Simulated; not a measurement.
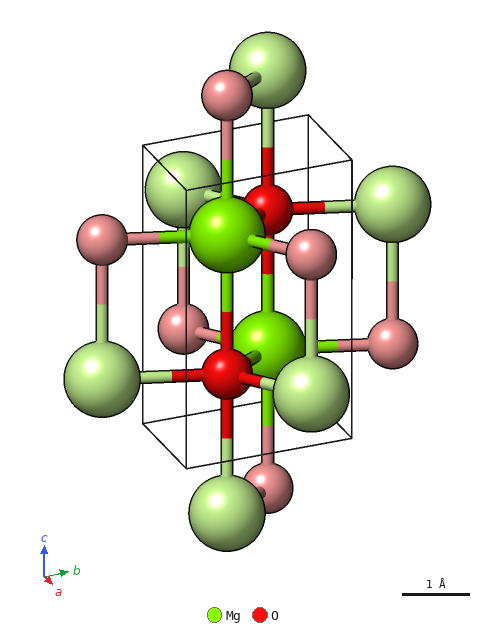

Crystal structure, ball-and-stick style, seen slightly off an axis. The conventional unit cell is outlined; an atom on or near a face, edge or corner is repeated at each equivalent position. Every bond is drawn to its end, so some atoms lie outside the box, in fainter colours.

MgO, space group P6_3/mmc (No. 194), a = 3.335 Å, b = 3.335 Å, c = 4.301 Å, α = 90.00°, β = 90.00°, γ = 120.00°. Starting structure: a structure listed in the Materials Project. The cell was then strained or its atoms displaced on purpose. An electronic-structure calculation with the program was run on it.

This one geometry was computed with an electronic-structure code (DFT, plane waves, PAW) at three levels of theory: PBE, r2SCAN and HSE06. It was relaxed with r2SCAN and then strained.

Which level gives the highest pressure at this volume, and what does that say about its equilibrium volume?

Highest: PBE (15.1 GPa), which points to the largest equilibrium volume. Lowest, with the smallest volume: r2SCAN (10.4 GPa) and HSE06 (10.4 GPa). Levels within 0.5 GPa of each other can't be told apart.

How does the band gap change with the level of theory?

PBE: a gap of 3.71 eV, direct; r2SCAN: a gap of 4.38 eV, direct; HSE06: a gap of 5.32 eV, direct.

Collect the results in a table.

| level | cutoff (eV) | k-mesh of the run's cell | gap (eV) | pressure (GPa) |
| --- | --- | --- | --- | --- |
| PBE | 420 | 12×12×6 | 3.71 | 15.1 |
| r2SCAN | 500 | 12×12×6 | 4.38 | 10.4 |
| HSE06 | 420 | 6×6×4 | 5.32 | 10.4 |

Gaps are taken on the k-mesh, the band path or extra points of each run.

Wall times with 4 atoms in the input: PBE single point, 1.2 s; r2SCAN single point, 2.6 s; HSE06 single point, 18 s. They ran on 4 threads of Arm Neoverse V1. Launch command: `dft run input.yaml --threads 4 --pin off --max-ram 4608MiB --backend cpu --events-out ev --progress --plain --runs-dir out`. The times give a sense of scale, and aren't a controlled comparison. The hosts were shared, so the times are rough. The program was a development build.
